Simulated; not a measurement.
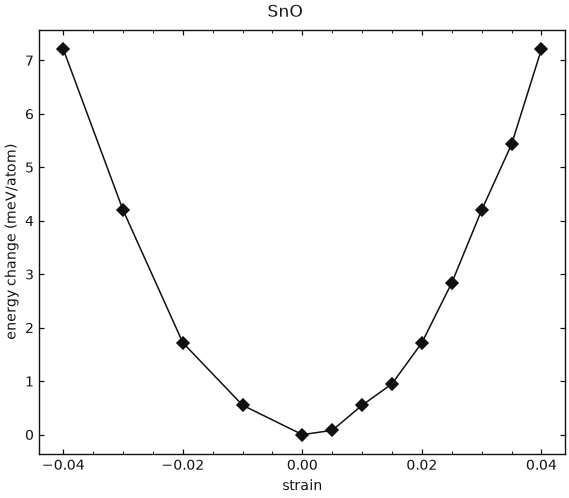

Plotted: energy change against strain for SnO, space group P4/nmm (No. 129).

Structure:
```
CELL_PARAMETERS angstrom
3.80200 0.00000 0.00000
0.00000 3.80200 0.00000
0.00000 0.00000 4.83600
ATOMIC_POSITIONS crystal
Sn 0.00000 0.50000 0.23850
Sn 0.50000 0.00000 0.76150
O 0.00000 0.00000 0.00000
O 0.50000 0.50000 0.00000
```

How it was computed, with an electronic-structure code: homogeneous strain of a crystal along one Voigt pattern with engineering shear, fractional coordinates fixed, by plane-wave density functional theory with PAW datasets, free energies less that of the undisturbed cell, pressure positive in compression; scalar-relativistic. Level: LDA, no spin polarisation.

- wave cutoff: 350 eV
- k mesh: 6×6×4
- occupations: Gaussian
- smearing width: 0.03 eV
- k shift: (0, 0, 0) (mesh steps)
- start: as given
- strain pattern: (0, 0, 0, 0, 0, 1) (xx yy zz yz xz xy with engineering shear)

The points at strain −0.03, −0.01, 0.02 and 0.04 follow from computed ones by symmetry.

From this curve and the settings, what does the calculation give for the tensile stress summed over the strain pattern, pressure and gap on the k mesh at the same points?

The tensile stress summed over the strain pattern rises from −3.315 GPa at strain −0.040 to 3.315 GPa at 0.040, and changes sign near 0.000. The pressure goes from −2.872 GPa at strain −0.040 to −2.872 GPa at 0.040, not monotonically, with a low of −2.949 GPa at −0.010. The gap on the k mesh stays open and runs from 0.049 eV at strain −0.040 to 0.049 eV at 0.040, with its largest value, 0.100 eV, at 0.000.

```
strain  tensile stress summed over the strain pattern (GPa)  pressure (GPa)  gap on the k mesh (eV)
-0.040                                               -3.315          -2.872                   0.049
-0.030                                               -2.492          -2.907                   0.063
-0.020                                               -1.652          -2.935                   0.075
-0.010                                               -0.813          -2.949                   0.088
 0.000                                                0.000          -2.947                   0.100
 0.005                                                0.402          -2.948                   0.094
 0.010                                                0.813          -2.949                   0.088
 0.015                                                1.230          -2.944                   0.081
 0.020                                                1.652          -2.935                   0.075
 0.025                                                2.071          -2.923                   0.069
 0.030                                                2.492          -2.907                   0.063
 0.035                                                2.907          -2.889                   0.056
 0.040                                                3.315          -2.872                   0.049
```

Caveats: coarse k mesh; cutoff under the advised one; reference crystal is not relaxed.

Run times: 9 of the runs behind this (LDA single point; inputs of 4 atoms) took 1.1 to 1.4 s of wall time each (median 1.3 s), on one thread of Intel Xeon 6975P-C (Granite Rapids). Launch command: `dft run input.yaml --threads 1 --pin off --max-ram 2560MiB --backend cpu --events-out ev --progress --plain --runs-dir out`. The hosts were shared, and the program was a development build.
